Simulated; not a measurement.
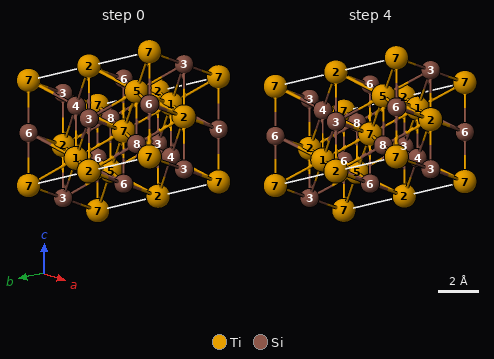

The structure of solid TiSi (set up in Imma) before (left) and after (right) a relaxation, at one scale.

The picture is a ball-and-stick view of the conventional cell (2 times the calculation's cell), seen from a free direction. Lengths and directions refer to the drawn axes.

Case: 4 of 8 Ti sites taken by Si, cell and atoms relaxed.

All numbers below come from DFT PBEsol, scalar-relativistic, plane waves, PAW.

The input:
```yaml
crystal:
  lattice:
    - [0.0, 3.9472619712, -3.9472619712]
    - [3.9472619712, 3.9472619712, 0.0]
    - [3.9472619712, 0.0, -3.9472619712]
  atoms:
    - { symbol: Ti, position: [0.5, 0.0, 0.5] }
    - { symbol: Ti, position: [0.5, 0.5, 0.5] }
    - { symbol: Si, position: [0.0, 0.0, 0.5] }
    - { symbol: Si, position: [0.0, 0.5, 0.5] }
    - { symbol: Ti, position: [0.5, 0.0, 0.0] }
    - { symbol: Si, position: [0.5, 0.5, 0.0] }
    - { symbol: Ti, position: [0.0, 0.0, 0.0] }
    - { symbol: Si, position: [0.0, 0.5, 0.0] }
basis:
  ecutwfc: 420
kpoints:
  mp_grid: { grid: [8, 8, 8] }
hamiltonian:
  xc: pbesol
scf:
  occupations: { method: gaussian, width: 0.1 }
output:
  forces: true
  stress: true
  eigenvalues: true
relax:
  adjacent_minimum: "off"
  f_tol: 0.015
  max_steps: 60
  cell: { stress_tol: 0.15 }
```

Command:
```bash
dft run input.yaml --threads 1 --pin off --max-ram 2560MiB --backend cpu --events-out ev --progress --plain --runs-dir out
```

> Summarise the run.

No atom moves by more than 0.005 Å relative to the cell. The drawn cell changes as follows: a 5.582 → 5.521 Å (−1.1 %), b 7.895 → 7.905 Å (+0.1 %), c 5.582 → 5.262 Å (−5.7 %); the volume changes by −6.6 %. Near-neighbour distances that change, for instance: Si6–Ti7 2.791 → 2.631 Å, Si3–Ti5 2.791 → 2.746 Å, Ti1–Ti2 2.791 → 2.746 Å, Si3–Ti7 2.791 → 2.760 Å. Bond angles that change, for instance: Ti2–Si4–Ti7 90.0° → 92.0°, Ti2–Si4–Ti7 90.0° → 88.0°. The space group stays Imma (No. 74). The energy falls by 50.4 meV per atom in 3 accepted moves (4 points after the start). All forces vanish by symmetry, so only the cell relaxes. Pressure: −9.24 GPa at the start and −0.06 GPa at the end. The SCF was repeated once at an unchanged geometry on a basis and grid sized afresh for the cell, which shifted the energy by 0.1 meV per atom at most.

Time and hardware: the PBEsol cell relaxation behind this (8 atoms in its input) took 44 s of wall time on one thread of AMD EPYC 9R45 (Zen 5), with a peak memory of 0.7 GiB. The host was shared, so the time is rough. The program was a development build.
